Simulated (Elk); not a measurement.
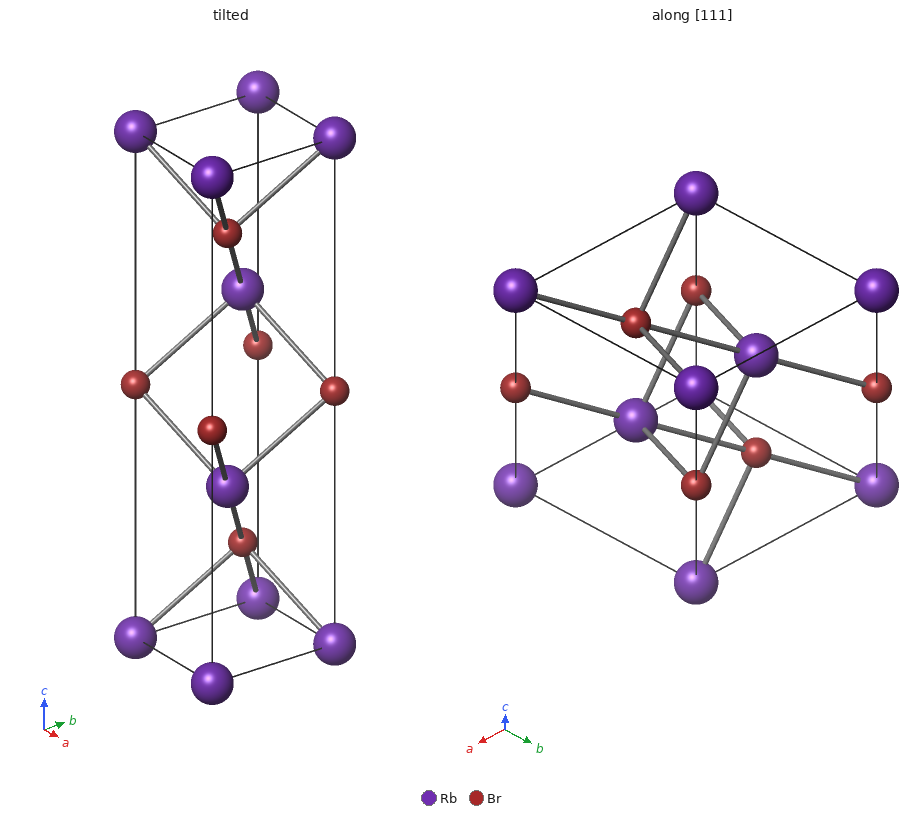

View slightly off an axis and along [111], drawn as a ball-and-stick model. The parallelepiped is the conventional unit cell. Cell: a = 4.790 Å, b = 4.790 Å, c = 12.451 Å, α = 90.00°, β = 90.00°, γ = 120.00°.

Describe the crystal.

Its composition is RbBr. It belongs to space group R-3m (No. 166) and has a rhombohedral (trigonal R) lattice. Content of the cell: 3 Rb, 3 Br (Z = 3). Rb is linked to six Br in an octahedral arrangement at about 3.5 Å. Br is coordinated by six Rb in an octahedral arrangement at about 3.5 Å. The bonds build a three-dimensional framework.

The structure comes from a structure listed in the Materials Project. The cell was then strained or its atoms displaced on purpose. It was run through Elk as a DFT input.

Timing: the Elk run behind this (2 atoms in its input) took 67 s of wall time on one thread of Arm Neoverse N1. The command was `OMP_NUM_THREADS=1 elk`. The host was shared with other jobs, which can slow a run.
